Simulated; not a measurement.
**W2N3: density, localisation and related maps**

```
CELL_PARAMETERS angstrom
4.99135 0.00000 0.00022
0.00000 8.59120 0.00000
-1.68042 0.00000 5.07037
ATOMIC_POSITIONS crystal
W 0.33775 0.33152 0.00894
W 0.83775 0.83152 0.00894
W 0.32276 0.00000 0.98444
W 0.82276 0.50000 0.98444
W 0.33775 0.66848 0.00894
W 0.83775 0.16848 0.00894
W 0.00826 0.50000 0.52170
W 0.50826 0.00000 0.52170
N 0.40611 0.50000 0.75011
N 0.90611 0.00000 0.75011
N 0.42166 0.16647 0.74744
N 0.92166 0.66647 0.74744
N 0.42166 0.83353 0.74744
N 0.92166 0.33353 0.74744
N 0.07749 0.65808 0.25025
N 0.57749 0.15808 0.25025
N 0.09639 0.00000 0.25247
N 0.59639 0.50000 0.25247
N 0.07749 0.34192 0.25025
N 0.57749 0.84192 0.25025
```

Space group Cm; a cell that goes back to a database of computed crystals (as listed there, or changed since), not necessarily the ambient phase.

All numbers below come from DFT r2SCAN, scalar-relativistic, plane waves, PAW.

Core electrons are frozen (PAW), and the valence fields are smoothed inside the atomic spheres.

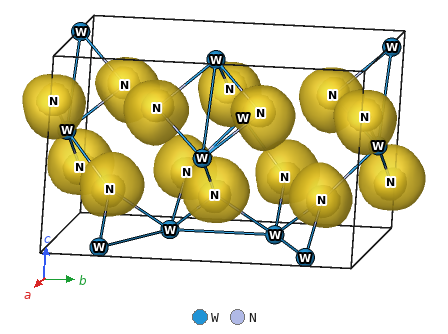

Figure 1. Isosurface of the electron localisation function at 0.7 (yellow), seen slightly off an axis. Only the valence region is drawn (cores and ρ < 0.01 e/Å³ removed). Sticks mark near contacts.

Identify the bonds, lone pairs and shells in this picture.

At this value the surface marks out twelve regions wrapped around N (the valence shell of each), counted in one cell of 20 atoms. Any copies at cell faces, edges or corners count once. Along the contacts the grid gives the following. W–N (1.98 Å): the ELF peaks at about 0.80 in the valence shell of N, 0.6 Å from its nucleus, and is about 0.25 at the midpoint. W–W (2.72 Å): the ELF is about 0.30 at the midpoint.

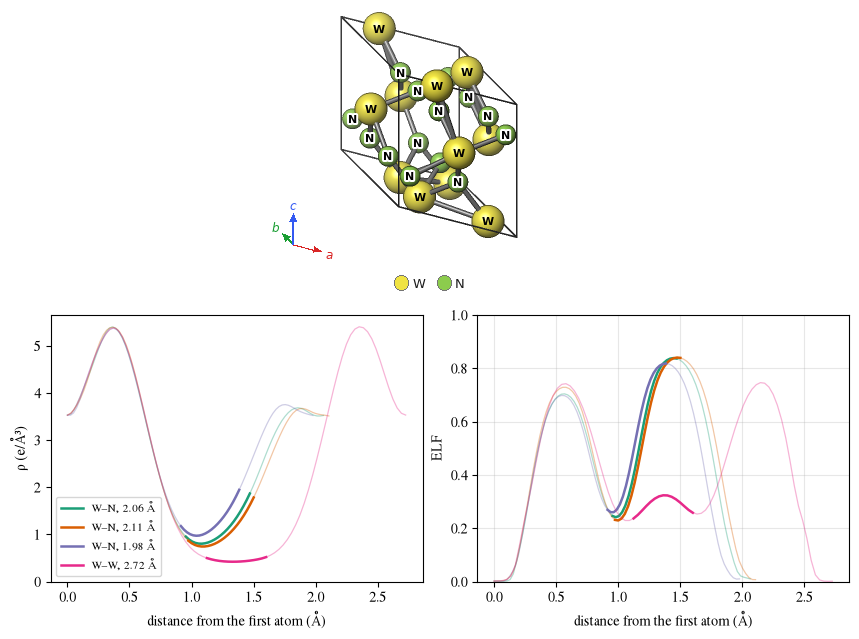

Figure 2. Valence charge density (pseudo) and ELF along straight lines between neighbouring atoms. Thin, pale parts lie inside the atomic spheres. The structure is drawn too.

What can be read from the curves?

W–N (2.06 Å): ρ is about 0.82 e/Å³ halfway; the ELF peaks at about 0.85 in the valence shell of N, 0.6 Å from its nucleus, and is about 0.25 at the midpoint.
W–N (2.11 Å): ρ at the midpoint is about 0.75 e/Å³; the ELF peaks at about 0.85 in the valence shell of N, 0.6 Å from its nucleus, and is about 0.25 at the midpoint.
W–N (1.98 Å): the density is about 1 e/Å³ at the midpoint; the ELF peaks at about 0.80 in the valence shell of N, 0.6 Å from its nucleus, and is about 0.25 at the midpoint.
W–W (2.72 Å): ρ is about 0.42 e/Å³ halfway; the ELF is about 0.30 at the midpoint.

Does the calculation make it a metal, or give it a gap?

It has no gap at the Fermi level in this calculation; for some compounds with open d or f shells that is a failure of the functional, or of the magnetic order tried, and not a property.

Timing: the r2SCAN cell relaxation behind this (10 atoms in its input) took 9.6 min of wall time on 2 threads of Arm Neoverse V2, with a peak memory of 1.1 GiB. Launch command: `dft run input.yaml --threads 2 --pin off --max-ram 5120MiB --backend cpu --events-out ev --progress --plain --runs-dir out`. The host was shared with other jobs. The program was a development build.
